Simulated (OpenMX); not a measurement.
**Energy of SiO2 along an even scaling of the cell**

System: SiO2 (Imma, 12 atoms in the cell).
Method: Kohn-Sham DFT of a periodic cell, PBE, OpenMX 2013 PBE set, no spin polarisation (OpenMX 3.8.5).

The 7 runs differ only in the geometry, by an even scaling of the cell at fixed fractional positions. The structure derives from a Materials Project entry.

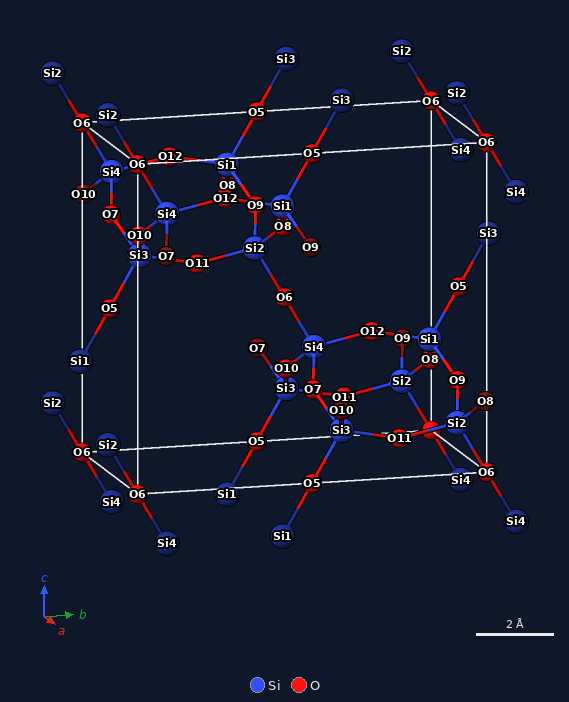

Figure 1. The structure of run 4 (ball-and-stick view of the cell 2 times as large as that of the calculation, set on its symmetry axes, seen slightly off an axis; neighbours outside the cell are drawn fainter; atoms are numbered from 1 in the order of the input). An atom can appear more than once, as a periodic image.

### Input of run 4
```
System.CurrrentDirectory             ./
System.Name                          SiO2
DATA.PATH                            ./DFT_DATA13
level.of.stdout                      1
level.of.fileout                     1
Species.Number                       2
<Definition.of.Atomic.Species
  Si  Si7.0-s2p1d1           Si_PBE13
  O   O6.0-s2p2              O_PBE13
Definition.of.Atomic.Species>

Atoms.Number                         12
Atoms.SpeciesAndCoordinates.Unit     FRAC
<Atoms.SpeciesAndCoordinates
    1  Si    0.2603409800    0.8449448900    0.4153960900   2.000  2.000
    2  Si    0.0704512000    0.1550551100    0.9153960900   2.000  2.000
    3  Si    0.7396590200    0.1550551100    0.5846039100   2.000  2.000
    4  Si    0.9295488000    0.8449448900    0.0846039100   2.000  2.000
    5  O     0.5000000000    0.0000000000    0.5000000000   3.000  3.000
    6  O     0.0000000000    0.0000000000    0.0000000000   3.000  3.000
    7  O     0.7931754100    0.0000000000    0.2931754100   3.000  3.000
    8  O     0.2068245900    0.5000000000    0.2068245900   3.000  3.000
    9  O     0.2068245900    0.0000000000    0.7068245900   3.000  3.000
   10  O     0.7931754100    0.5000000000    0.7931754100   3.000  3.000
   11  O     0.8693111300    0.1193111300    0.7500000000   3.000  3.000
   12  O     0.1306888700    0.8806888700    0.2500000000   3.000  3.000
Atoms.SpeciesAndCoordinates>

Atoms.UnitVectors.Unit               Ang
<Atoms.UnitVectors
    -2.6233364600    4.7767535050    4.4416747250
     2.6233364600   -4.7767535050    4.4416747250
     2.6233364600    4.7767535050   -4.4416747250
Atoms.UnitVectors>

scf.XcType                           GGA-PBE
scf.SpinPolarization                 off
scf.ElectronicTemperature            580.226
scf.energycutoff                     400.0
scf.maxIter                          100
scf.EigenvalueSolver                 band
scf.Kgrid                            7 7 7
scf.Mixing.Type                      rmm-diisk
scf.Init.Mixing.Weight               0.05
scf.Min.Mixing.Weight                0.001
scf.Max.Mixing.Weight                0.3
scf.Mixing.History                   25
scf.Mixing.StartPulay                8
scf.criterion                        1.0e-8
scf.stress.tensor                    on
MD.Type                              nomd
Band.dispersion                      on
Band.Nkpath                          13
<Band.kpath
   11   0.000000  0.000000  0.000000    0.325402 -0.325402 -0.325402  G X
    4   0.325402 -0.325402 -0.325402    0.291558 -0.359246 -0.291558  X L
    5   0.291558 -0.359246 -0.291558    0.000000 -0.500000  0.000000  L T
    5   0.000000 -0.500000  0.000000   -0.250000 -0.250000 -0.250000  T W
    5  -0.250000 -0.250000 -0.250000    0.000000  0.000000 -0.500000  W R
    5   0.000000  0.000000 -0.500000   -0.325402  0.325402 -0.674598  R X1
    6  -0.325402  0.325402 -0.674598   -0.500000  0.500000 -0.500000  X1 Z
   10  -0.500000  0.500000 -0.500000    0.000000  0.000000  0.000000  Z G
   10   0.000000  0.000000  0.000000   -0.466156 -0.466156  0.466156  G Y
    7  -0.466156 -0.466156  0.466156   -0.500000  0.000000  0.000000  Y S
    9  -0.500000  0.000000  0.000000   -0.250000 -0.250000 -0.250000  S W
    6  -0.291558 -0.640754  0.291558   -0.466156 -0.466156  0.466156  L1 Y
    4  -0.533844  0.466156 -0.466156   -0.500000  0.500000 -0.500000  Y1 Z
Band.kpath>
```

Command:
```bash
openmx SiO2.dat -nt 1 > SiO2.std
```

Lattice vectors (Å) and fractional positions of run 4:
```
  -2.623336    4.776754    4.441675
   2.623336   -4.776754    4.441675
   2.623336    4.776754   -4.441675
Si  0.260341  0.844945  0.415396
Si  0.070451  0.155055  0.915396
Si  0.739659  0.155055  0.584604
Si  0.929549  0.844945  0.084604
O   0.500000  0.000000  0.500000
O   0.000000  0.000000  0.000000
O   0.793175 -0.000000  0.293175
O   0.206825  0.500000  0.206825
O   0.206825  0.000000  0.706825
O   0.793175  0.500000  0.793175
O   0.869311  0.119311  0.750000
O   0.130689  0.880689  0.250000
```

Run 2 has the same physical settings and fractional positions; its lattice vectors (Å) are:
```
  -2.587882    4.712195    4.381645
   2.587882   -4.712195    4.381645
   2.587882    4.712195   -4.381645
```

### Results, with one run withheld

```csv
run,volume per atom (Å³),"free energy per atom, from the lowest run given (meV)",gap on the mesh (eV)
1,17.440,107.49,6.92
2,17.811,?,?
3,18.182,42.57,6.64
4,18.553,22.07,6.47
5,18.924,8.56,6.28
6,19.295,1.40,6.08
7,19.666,0.00,5.87
```

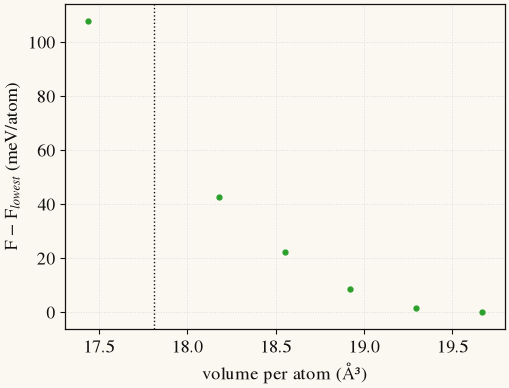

Figure 2. Free energy per atom of the runs given; the dotted line marks run 2.

What should run 2 give?

A cubic polynomial in V^(−2/3) (the Birch–Murnaghan form), fitted to the 6 runs given, misses them by under 0.01 meV per atom. With x = V^(−2/3) − 0.14218 Å⁻², it reads F = 17.78 + 7976.3 x + 8.8729e+05 x² + 1.5769e+05 x³ (meV per atom). At run 2 it gives 70.78 meV per atom, and the run itself gives 70.79. The fit has its minimum at 19.575 Å³ per atom, where V d²F/dV² gives 122 GPa. Cell shape and fractional positions are held, so this is the stiffness under even scaling; the relaxed bulk modulus wasn't computed. The gap on the mesh goes, without turning, from 6.92 eV in run 1 to 5.87 eV in run 7; run 2 has 6.79 eV. These are gaps of this functional on this mesh, which can miss the band edges; they aren't the measured gap.

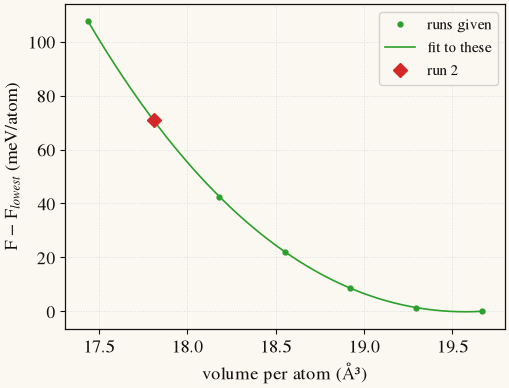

Figure 3. The fit and the withheld run.

### Some lines of the output (run 2)
```
[...]
  Cell_Volume =   1442.318947496997 (Bohr^3)
        Total energy (Hartree) at MD = 1
   kloop=0
   kloop=1
   kloop=171
```

Notes: With a small basis of atomic orbitals these values can differ much from converged plane-wave results.

Wall times with 12 atoms in the input: PBE single point (6 runs), 3.7 to 4.1 min each; PBE band structure, 4.1 min. They ran on one thread of Arm Neoverse N1. Each time covers all that its run computed. The hosts were shared, so the times are rough.
